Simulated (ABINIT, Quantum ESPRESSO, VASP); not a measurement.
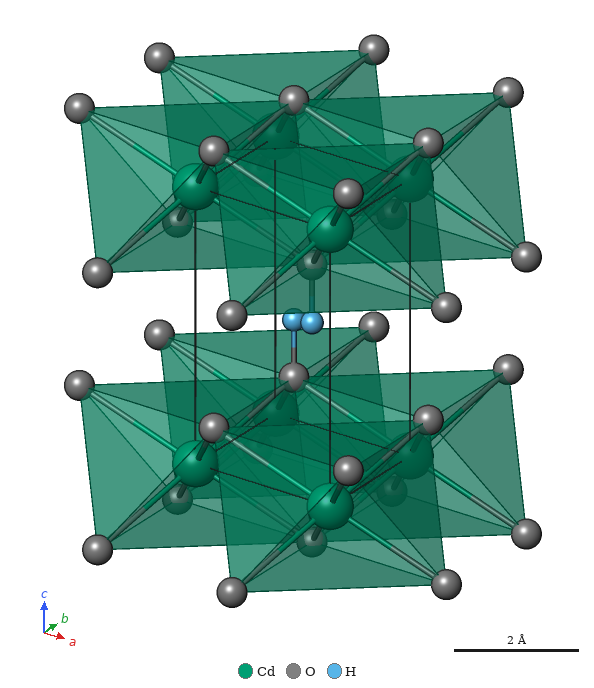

CdH₂O₂, CaAl₂Si₂ type, space group P-3m1 (No. 164), a = 3.516 Å, b = 3.516 Å, c = 4.643 Å, α = 90.00°, β = 90.00°, γ = 120.00°. An orthographic polyhedral view of the structure, slightly off an axis. The parallelepiped is the conventional unit cell. Some neighbours outside the box are added. The cell is a structure listed in the Materials Project. It needn't be the stable form of this composition.

One fixed geometry in three programs or potential sets. Alike in all runs: functional PBE; k mesh 9 × 9 × 6 on the run's cell of 5 atoms; occupations fermi-dirac, width 0.05 eV; no spin polarisation; no spin-orbit coupling.

| program | gap (eV) | pressure (GPa) |
| --- | --- | --- |
| VASP (PBE potentials, release 64 Cd, O, H) | 1.75 | 4.3 |
| Quantum ESPRESSO (SSSP 1.3 efficiency) | ? | ? |
| ABINIT (JTH PAW PBE v2.0) | 1.75 | 3.1 |

Estimate the row of Quantum ESPRESSO (SSSP 1.3 efficiency).

A gap of 1.73 eV and a pressure of 3.6 GPa. The other rows span 1.75 to 1.75 eV and 3.1 to 4.3 GPa.

Gaps are the least found on the k-mesh; a mesh with odd divisions misses some points on the zone boundary, so where the band edges lie there the true gap is smaller. Plane-wave pressures hold the error of each finite cutoff.

Notes on single rows: ABINIT (JTH PAW PBE v2.0): the atomic spheres overlap.

Wall time with 5 atoms in the input: PBE single point in Quantum ESPRESSO, 66 s on one thread of Arm Neoverse V1. Time covers all that its run computed. The hosts were shared with other jobs. Quantum ESPRESSO was version 7.5.
